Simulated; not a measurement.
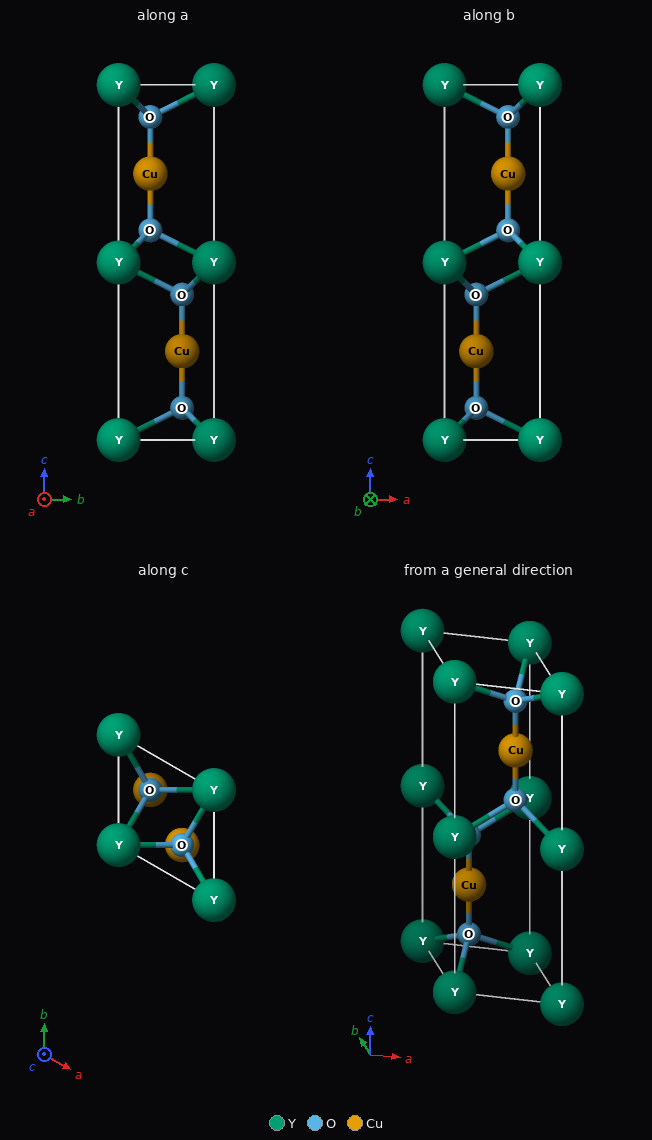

Ball-and-stick model, viewed along the a axis, along the b axis, along the c axis and from a general direction. Thin lines show the conventional unit cell, with boundary atoms drawn in all their periodic places.

Lattice: a = 3.596 Å, b = 3.596 Å, c = 11.587 Å, α = 90.00°, β = 90.00°, γ = 120.00°.

A stick is drawn for Cu–O up to 2.33 Å, O–Y up to 2.93 Å (cut-off distances).

Question: Read off the composition.

Answer: YCuO₂. The cell holds 2 Y, 2 Cu, 4 O, counting shared atoms by their share.

Question: Which prototype does it follow?

Answer: Delafossite (2H) type.

Question: Give the coordination environment of Cu.

Answer: Each Cu has two O in a linear arrangement at about 1.8 Å.

Question: What extended units do the bonds make?

Answer: The bonds build a three-dimensional framework.

Note that this is an entry, possibly a prediction, of the Crystallography Open Database, scaled to 104.9 % of the listed volume, and that it hasn't been relaxed. It went into a calculation with the program.

At this level of theory the cell isn't at rest (stretched, at -7 GPa), so its distances can differ from those at equilibrium, the more so the softer the solid.

Run time: the run behind this (8 atoms in its input) took 4.3 min of wall time on one thread (processor not recorded). The program was a development build.
